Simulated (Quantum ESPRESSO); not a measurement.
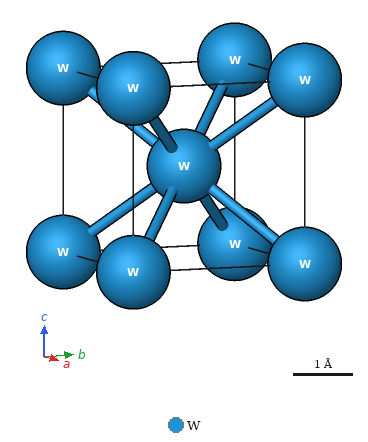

*The input geometry (ball-and-stick view of the cell 2 times as large as that of the calculation, set on its symmetry axes, seen slightly off an axis). An atom can appear more than once, as a periodic image.*

Near neighbours in the periodic cell (some may lie outside the picture): W has 8 W at 2.74 Å.

# Electronic-structure run of W (part 1 of 2)

The run: band-structure run of W (Im-3m, 1 atom in the cell). Method and program: Kohn-Sham DFT of a periodic cell, PBE, PseudoDojo 0.4.1 SR PBE standard, no spin polarisation (Quantum ESPRESSO 7.5).

The structure derives from an entry of the Crystallography Open Database.

**Log**
```
This program is part of the open-source Quantum ESPRESSO suite
     for quantum simulation of materials; please cite
         "P. Giannozzi et al., J. Phys.:Condens. Matter 21 395502 (2009);
         "P. Giannozzi et al., J. Phys.:Condens. Matter 29 465901 (2017);
         "P. Giannozzi et al., J. Chem. Phys. 152 154105 (2020);
          URL
     in publications or presentations arising from this work. More details at

     Message from routine setup:
     using ibrav=0 with symmetry is DISCOURAGED, use correct ibrav instead

     G-vector sticks info
     --------------------
     sticks:   dense  smooth     PW     G-vecs:    dense   smooth      PW
     Sum         603     603    219                 9213     9213    2093

     Using Slab Decomposition

     bravais-lattice index     =            0
     lattice parameter (alat)  =       5.1792  a.u.
     unit-cell volume          =     106.9449 (a.u.)^3
     number of atoms/cell      =            1
     number of atomic types    =            1
     number of electrons       =        14.00
     number of Kohn-Sham states=           13
     kinetic-energy cutoff     =      74.0000  Ry
     charge density cutoff     =     296.0000  Ry
     scf convergence threshold =      2.0E-10
     mixing beta               =       0.5000
     number of iterations used =            8  plain     mixing
     Exchange-correlation= PBE
                           (   1   4   3   4   0   0   0)

     celldm(1)=   5.179176  celldm(2)=   0.000000  celldm(3)=   0.000000
     celldm(4)=   0.000000  celldm(5)=   0.000000  celldm(6)=   0.000000

     crystal axes: (cart. coord. in units of alat)
               a(1) = (  -0.577350   0.577350   0.577350 )
               a(2) = (   0.577350  -0.577350   0.577350 )
               a(3) = (   0.577350   0.577350  -0.577350 )

     reciprocal axes: (cart. coord. in units 2 pi/alat)
               b(1) = ( -0.000000  0.866025  0.866025 )
               b(2) = (  0.866025 -0.000000  0.866025 )
               b(3) = (  0.866025  0.866025  0.000000 )

     PseudoPot. # 1 for W  read from file:
     W.upf
     Pseudo is Norm-conserving + core correction, Zval = 14.0
     Generated using ONCVPSP code by D. R. Hamann
     Using radial grid of 1396 points,  8 beta functions with:
                l(1) =   0
                l(2) =   0
                l(3) =   1
                l(4) =   1
                l(5) =   2
                l(6) =   2
                l(7) =   3
                l(8) =   3

     atomic species   valence    mass     pseudopotential
     W                14.00   183.84000     W ( 1.00)

     48 Sym. Ops., with inversion, found

   Cartesian axes

     site n.     atom                  positions (alat units)
         1        W      tau(   1) = (   0.0000000   0.0000000   0.0000000  )

     number of k points=    72  Fermi-Dirac smearing, width (Ry)=  0.0037
                       cart. coord. in units 2pi/alat
        k(    1) = (   0.0000000   0.0000000   0.0000000), wk =   0.0011574
        k(    2) = (   0.0721688   0.0721688   0.0000000), wk =   0.0138889
        k(    3) = (   0.1443376   0.1443376   0.0000000), wk =   0.0138889
        k(    4) = (   0.2165064   0.2165064   0.0000000), wk =   0.0138889
        k(    5) = (   0.2886751   0.2886751   0.0000000), wk =   0.0138889
        k(    6) = (   0.3608439   0.3608439   0.0000000), wk =   0.0138889
        k(    7) = (  -0.4330127  -0.4330127   0.0000000), wk =   0.0069444
        k(    8) = (   0.1443376   0.0721688   0.0721688), wk =   0.0277778
        k(    9) = (   0.2165064   0.1443376   0.0721688), wk =   0.0555556
        k(   10) = (   0.2886751   0.2165064   0.0721688), wk =   0.0555556
        k(   11) = (   0.3608439   0.2886751   0.0721688), wk =   0.0555556
        k(   12) = (   0.4330127   0.3608439   0.0721688), wk =   0.0555556
        k(   13) = (   0.2886751   0.1443376   0.1443376), wk =   0.0277778
        k(   14) = (   0.3608439   0.2165064   0.1443376), wk =   0.0555556
        k(   15) = (   0.4330127   0.2886751   0.1443376), wk =   0.0555556
        k(   16) = (   0.5051815   0.3608439   0.1443376), wk =   0.0277778
        k(   17) = (   0.4330127   0.2165064   0.2165064), wk =   0.0277778
        k(   18) = (   0.5051815   0.2886751   0.2165064), wk =   0.0555556
        k(   19) = (   0.5773503   0.2886751   0.2886751), wk =   0.0092593
        k(   20) = (   0.1443376   0.1443376   0.1443376), wk =   0.0092593
        k(   21) = (   0.2165064   0.2165064   0.1443376), wk =   0.0277778
        k(   22) = (   0.2886751   0.2886751   0.1443376), wk =   0.0277778
        k(   23) = (   0.3608439   0.3608439   0.1443376), wk =   0.0277778
        k(   24) = (   0.4330127   0.4330127   0.1443376), wk =   0.0138889
        k(   25) = (  -0.0000000  -0.0000000   0.1443376), wk =   0.0069444
        k(   26) = (   0.2886751   0.2165064   0.2165064), wk =   0.0277778
        k(   27) = (   0.3608439   0.2886751   0.2165064), wk =   0.0555556
        k(   28) = (   0.4330127   0.3608439   0.2165064), wk =   0.0555556
        k(   29) = (   0.0000000  -0.0721688   0.2165064), wk =   0.0277778
        k(   30) = (   0.4330127   0.2886751   0.2886751), wk =   0.0277778
        k(   31) = (   0.5051815   0.3608439   0.2886751), wk =   0.0277778
        k(   32) = (   0.0000000  -0.1443376   0.2886751), wk =   0.0277778
        k(   33) = (   0.0721688  -0.0721688   0.2886751), wk =   0.0277778
        k(   34) = (  -0.0000000  -0.2165064   0.3608439), wk =   0.0277778
        k(   35) = (   0.0721688  -0.1443376   0.3608439), wk =   0.0555556
        k(   36) = (   0.0000000  -0.2886751   0.4330127), wk =   0.0277778
        k(   37) = (   0.0721688  -0.2165064   0.4330127), wk =   0.0555556
        k(   38) = (   0.1443376  -0.1443376   0.4330127), wk =   0.0277778
        k(   39) = (  -0.8660254  -0.3608439  -0.3608439), wk =   0.0138889
        k(   40) = (  -0.7938566  -0.2886751  -0.3608439), wk =   0.0555556
        k(   41) = (  -0.7216878  -0.2165064  -0.3608439), wk =   0.0555556
        k(   42) = (  -0.7216878  -0.2886751  -0.2886751), wk =   0.0277778
        k(   43) = (  -0.6495191  -0.2165064  -0.2886751), wk =   0.0277778
        k(   44) = (   0.2886751   0.2886751   0.2886751), wk =   0.0092593
        k(   45) = (   0.3608439   0.3608439   0.2886751), wk =   0.0277778
        k(   46) = (   0.4330127   0.4330127   0.2886751), wk =   0.0138889
        k(   47) = (   0.0000000   0.0000000   0.2886751), wk =   0.0069444
        k(   48) = (   0.4330127   0.3608439   0.3608439), wk =   0.0277778
        k(   49) = (   0.0000000  -0.0721688   0.3608439), wk =   0.0277778
        k(   50) = (  -0.0000000  -0.1443376   0.4330127), wk =   0.0277778
        k(   51) = (   0.0721688  -0.0721688   0.4330127), wk =   0.0277778
        k(   52) = (   0.0000000  -0.2165064   0.5051815), wk =   0.0277778
        k(   53) = (   0.0721688  -0.1443376   0.5051815), wk =   0.0555556
        k(   54) = (  -0.8660254  -0.2886751  -0.2886751), wk =   0.0138889
        k(   55) = (  -0.7938566  -0.2165064  -0.2886751), wk =   0.0555556
        k(   56) = (  -0.7216878  -0.1443376  -0.2886751), wk =   0.0277778
        k(   57) = (  -0.7216878  -0.2165064  -0.2165064), wk =   0.0277778
        k(   58) = (   0.4330127   0.4330127   0.4330127), wk =   0.0023148
        k(   59) = (   0.0000000   0.0000000   0.4330127), wk =   0.0069444
        k(   60) = (  -0.0000000  -0.0721688   0.5051815), wk =   0.0277778
        k(   61) = (   0.0000000  -0.1443376   0.5773503), wk =   0.0277778
        k(   62) = (   0.0721688  -0.0721688   0.5773503), wk =   0.0277778
        k(   63) = (  -0.8660254  -0.2165064  -0.2165064), wk =   0.0138889
        k(   64) = (  -0.7938566  -0.1443376  -0.2165064), wk =   0.0555556
        k(   65) = (  -0.7216878  -0.1443376  -0.1443376), wk =   0.0092593
        k(   66) = (  -0.0000000  -0.0000000   0.5773503), wk =   0.0069444
        k(   67) = (   0.0000000  -0.0721688   0.6495191), wk =   0.0277778
        k(   68) = (  -0.8660254  -0.1443376  -0.1443376), wk =   0.0138889
        k(   69) = (  -0.7938566  -0.0721688  -0.1443376), wk =   0.0277778
        k(   70) = (   0.0000000   0.0000000   0.7216878), wk =   0.0069444
        k(   71) = (  -0.8660254  -0.0721688  -0.0721688), wk =   0.0138889
        k(   72) = (  -0.8660254  -0.8660254  -0.8660254), wk =   0.0011574

     Dense  grid:     9213 G-vectors     FFT dimensions: (  30,  30,  30)

     Initial potential from superposition of free atoms

     starting charge      13.9995, renormalised to      14.0000
     Starting wfcs are   10 randomized atomic wfcs +    3 random wfcs

     Self-consistent Calculation

     iteration #  1     ecut=    74.00 Ry     beta= 0.50
     Davidson diagonalization with overlap
     ethr =  1.00E-02,  avg # of iterations =  4.6

     Threshold (ethr) on eigenvalues was too large:
     Diagonalizing with lowered threshold

     Davidson diagonalization with overlap
     ethr =  2.64E-04,  avg # of iterations =  2.3

     total energy              =    -151.70199017 Ry
     estimated scf accuracy    <       0.03826688 Ry

     iteration #  2     ecut=    74.00 Ry     beta= 0.50
     Davidson diagonalization with overlap
     ethr =  2.73E-04,  avg # of iterations =  1.8

     total energy              =    -151.70542266 Ry
     estimated scf accuracy    <       0.00291622 Ry

     iteration #  3     ecut=    74.00 Ry     beta= 0.50
     Davidson diagonalization with overlap
     ethr =  2.08E-05,  avg # of iterations =  2.3

     total energy              =    -151.70570163 Ry
     estimated scf accuracy    <       0.00026936 Ry

     iteration #  4     ecut=    74.00 Ry     beta= 0.50
     Davidson diagonalization with overlap
     ethr =  1.92E-06,  avg # of iterations =  3.1

     total energy              =    -151.70571595 Ry
     estimated scf accuracy    <       0.00000327 Ry

     iteration #  5     ecut=    74.00 Ry     beta= 0.50
     Davidson diagonalization with overlap
     ethr =  2.33E-08,  avg # of iterations =  3.4

     total energy              =    -151.70571798 Ry
     estimated scf accuracy    <       0.00000107 Ry

     iteration #  6     ecut=    74.00 Ry     beta= 0.50
     Davidson diagonalization with overlap
     ethr =  7.61E-09,  avg # of iterations =  2.0

     total energy              =    -151.70571828 Ry
     estimated scf accuracy    <       0.00000007 Ry

     iteration #  7     ecut=    74.00 Ry     beta= 0.50
     Davidson diagonalization with overlap
     ethr =  4.72E-10,  avg # of iterations =  2.0

     total energy              =    -151.70571829 Ry
     estimated scf accuracy    <          7.0E-10 Ry

     iteration #  8     ecut=    74.00 Ry     beta= 0.50
     Davidson diagonalization with overlap
     ethr =  4.97E-12,  avg # of iterations =  3.3

     End of self-consistent calculation

          k = 0.0000 0.0000 0.0000 (  1157 PWs)   bands (ev):

   -51.6428 -15.2033 -15.2033 -15.2033  12.9083  21.3138  21.3138  21.3138
    24.8037  24.8037  37.0485  37.0485  37.0485

          k = 0.0722 0.0722 0.0000 (  1149 PWs)   bands (ev):

   -51.6338 -15.2964 -15.2324 -15.2038  13.2421  21.1138  21.2628  21.6389
    24.5030  24.8085  37.3220  37.6082  37.8386

          k = 0.1443 0.1443 0.0000 (  1137 PWs)   bands (ev):

   -51.6094 -15.5452 -15.3110 -15.2050  14.1546  20.6108  21.0116  22.5897
    24.1070  24.8546  37.7816  39.1826  39.3710

          k = 0.2165 0.2165 0.0000 (  1134 PWs)   bands (ev):

   -51.5759 -15.8729 -15.4166 -15.2068  15.3272  20.0035  20.6967  24.0859
    24.1801  25.0004  37.2768  39.0396  41.5430

          k = 0.2887 0.2887 0.0000 (  1152 PWs)   bands (ev):

   -51.5423 -16.1879 -15.5203 -15.2087  16.1341  19.4652  21.0770  24.5503
    25.2603  25.9579  35.8045  36.7338  43.5102

          k = 0.3608 0.3608 0.0000 (  1150 PWs)   bands (ev):

   -51.5175 -16.4112 -15.5949 -15.2101  16.2976  19.1050  22.3401  24.7883
    25.5486  27.8097  34.5187  34.5463  40.5566

          k =-0.4330-0.4330 0.0000 (  1148 PWs)   bands (ev):

   -51.5084 -16.4915 -15.6220 -15.2106  16.2746  18.9792  23.2310  24.6976
    25.6826  28.7030  33.6200  34.0231  39.2833

          k = 0.1443 0.0722 0.0722 (  1141 PWs)   bands (ev):

   -51.6172 -15.4679 -15.2641 -15.2263  13.8703  20.8534  20.9754  22.3306
    24.0811  24.9130  37.7866  38.6295  38.9534

          k = 0.2165 0.1443 0.0722 (  1144 PWs)   bands (ev):

   -51.5882 -15.7448 -15.3585 -15.2367  14.9570  20.3098  20.5932  23.6050
    23.8634  25.1182  38.0764  39.3206  40.2461

          k = 0.2887 0.2165 0.0722 (  1139 PWs)   bands (ev):

   -51.5546 -16.0487 -15.4780 -15.2408  16.0497  19.7351  20.4830  24.0890
    25.3314  25.3966  36.6708  38.1236  42.1133

          k = 0.3608 0.2887 0.0722 (  1144 PWs)   bands (ev):

   -51.5254 -16.3022 -15.5816 -15.2437  16.5199  19.3016  21.2716  24.5298
    25.5756  27.3312  34.9815  35.8926  41.0791

          k = 0.4330 0.3608 0.0722 (  1147 PWs)   bands (ev):

   -51.5084 -16.4450 -15.6409 -15.2452  16.5275  19.0720  22.4196  24.6287
    25.8909  28.8493  33.5070  34.6552  39.3179

          k = 0.2887 0.1443 0.1443 (  1142 PWs)   bands (ev):

   -51.5591 -15.9817 -15.4505 -15.2819  16.0761  19.9333  20.1050  23.7645
    25.2500  25.4941  37.3321  38.9304  41.0207

          k = 0.3608 0.2165 0.1443 (  1144 PWs)   bands (ev):

   -51.5299 -16.1918 -15.5869 -15.3023  16.9788  19.4833  20.2396  24.0749
    25.6375  27.3168  35.4320  37.7905  40.2207

          k = 0.4330 0.2887 0.1443 (  1146 PWs)   bands (ev):

   -51.5085 -16.3333 -15.7009 -15.3108  17.1880  19.2557  21.0548  24.4663
    25.8065  29.2967  33.4234  36.1378  39.0574

          k = 0.5052 0.3608 0.1443 (  1146 PWs)   bands (ev):

   -51.5006 -16.3829 -15.7446 -15.3133  17.1611  19.1840  21.5849  24.5050
    26.0855  30.2780  32.3290  35.5103  38.5755

          k = 0.4330 0.2165 0.2165 (  1157 PWs)   bands (ev):

   -51.5085 -16.2607 -15.7512 -15.3402  17.7015  19.3000  20.3337  24.3814
    25.6576  29.5461  33.4489  37.1841  38.7290

          k = 0.5052 0.2887 0.2165 (  1157 PWs)   bands (ev):

   -51.4961 -16.2617 -15.8916 -15.3551  17.8942  19.3615  20.5659  24.7546
    25.7543  31.3908  31.7485  35.6935  39.0038

          k = 0.5774 0.2887 0.2887 (  1160 PWs)   bands (ev):

   -51.4915 -16.1003 -16.1003 -15.3683  18.1898  19.8656  19.8656  25.3673
    25.3673  30.6875  33.8203  33.8203  39.9111

          k = 0.1443 0.1443 0.1443 (  1142 PWs)   bands (ev):

   -51.5955 -15.7060 -15.2704 -15.2704  14.7199  20.3837  20.3837  23.6169
    24.5405  24.5405  38.2530  39.3829  39.3829

          k = 0.2165 0.2165 0.1443 (  1134 PWs)   bands (ev):

   -51.5659 -15.9666 -15.3881 -15.2792  15.8992  19.7938  19.9939  24.4694
    24.9685  25.3439  38.0511  38.8705  39.9463

          k = 0.2887 0.2887 0.1443 (  1143 PWs)   bands (ev):

   -51.5361 -16.1961 -15.5288 -15.2880  16.8029  19.3295  20.2591  24.6999
    25.3301  27.3309  36.2432  36.4573  40.1849

          k = 0.3608 0.3608 0.1443 (  1149 PWs)   bands (ev):

   -51.5142 -16.3517 -15.6393 -15.2945  16.9736  19.0384  21.4705  24.9270
    25.6102  29.1560  33.6039  35.2030  39.0350

          k = 0.4330 0.4330 0.1443 (  1150 PWs)   bands (ev):

   -51.5062 -16.4066 -15.6809 -15.2969  16.9395  18.9395  22.2766  24.9479
    25.7241  29.9769  32.4716  34.7365  38.5086

          k =-0.0000-0.0000 0.1443 (  1141 PWs)   bands (ev):

   -51.6251 -15.3279 -15.2618 -15.2618  13.5694  21.2642  21.2642  21.6234
    23.8397  25.1477  38.0920  38.1496  38.1496

          k = 0.2887 0.2165 0.2165 (  1139 PWs)   bands (ev):

   -51.5400 -16.1477 -15.4779 -15.3466  17.0720  19.4607  19.5524  24.6959
    25.3108  27.3949  36.6679  38.1243  38.5817

          k = 0.3608 0.2887 0.2165 (  1149 PWs)   bands (ev):
```

Time and hardware: a run of the PBE band structure behind this needed 27 s (wall time) on one thread of Arm Neoverse V1. The host was shared with other jobs, which can slow a run.
